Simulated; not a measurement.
```xyz
4
Lattice="4.1880 0.0000 0.0000 -2.0940 3.6269 0.0000 0.0000 0.0000 6.8957" Properties=species:S:1:pos:R:3 pbc="T T T"
Cu    2.0940    1.2089    6.0252
Cu    0.0000    2.4179    2.5774
I     2.0940    1.2089    3.4564
I     0.0000    2.4179    0.0086
```

Space group P6₃mc; a structure from a database of computed crystals, not necessarily the ambient phase; computed without spin polarisation.

The calculation used DFT PBEsol, scalar-relativistic, plane waves, PAW.

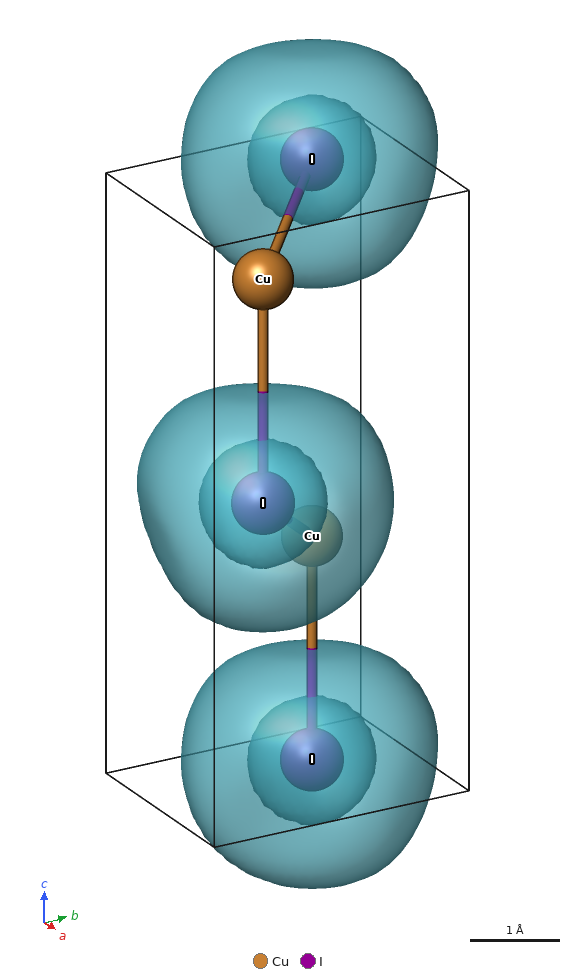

CuI. Isosurface of the ELF at 0.55 (cyan), seen slightly off an axis. Only the valence region is drawn (cores and ρ < 0.01 e/Å³ removed). Sticks mark near contacts.

Identify the bonds, lone pairs and shells in this picture.

Answer. The surface consists of two regions wrapped around I (the valence shell of each), counted in one cell of 4 atoms. Regions shared between cells count once.

Values along the shortest contacts:
Cu–I (2.57 Å): the ELF is about 0.55 at the midpoint.

Metal or insulator at this level of theory?

Answer. It is gapped, with a Kohn–Sham gap of 1.2 eV on the k-point mesh (the band edges may lie off the mesh, which would make the gap smaller).

A run of the PBEsol cell relaxation behind this (4 atoms in its input) needed 59 s on one thread of Arm Neoverse V1, with a peak memory of 0.38 GiB. The command was `dft run input.yaml --threads 1 --pin off --max-ram 2560MiB --backend cpu --events-out ev --progress --plain --runs-dir out`. The host was shared with other jobs. The program was a development build.
